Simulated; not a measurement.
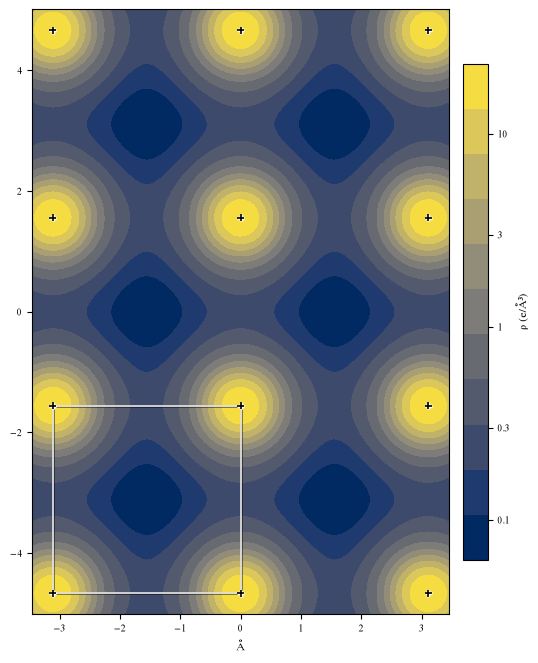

The valence electron density on a plane through atoms (crosses mark nuclei in the plane).

Method: DFT PBE, scalar-relativistic, plane waves, PAW.

Candidates:
A. CuCl, a = 5.42 Å, b = 5.42 Å, c = 5.42 Å, α = 90.00°, β = 90.00°, γ = 90.00°. Space group F-43m; a cell that goes back to a database of computed crystals (as listed there, or changed since), not necessarily the ambient phase; computed without spin polarisation.
B. Sb, a = 3.11 Å, b = 3.11 Å, c = 3.11 Å, α = 90.00°, β = 90.00°, γ = 90.00°. Space group Pm-3m; computed without spin polarisation.
C. P, a = 4.88 Å, b = 4.88 Å, c = 4.88 Å, α = 90.00°, β = 90.00°, γ = 90.00°. Space group Pm-3m.

> Which system is this?

Candidate B: Sb on the (001) plane of the conventional cell, which holds Sb. Sb–Sb (3.11 Å): ρ is about 0.25 e/Å³ halfway.

Run times: 3 timed runs behind this (PBE cell relaxation) took 9.7 to 59 s of wall time each, on one thread of Intel Xeon Platinum 8488C (Sapphire Rapids). The hosts were shared, so the times are rough. The program was a development build.
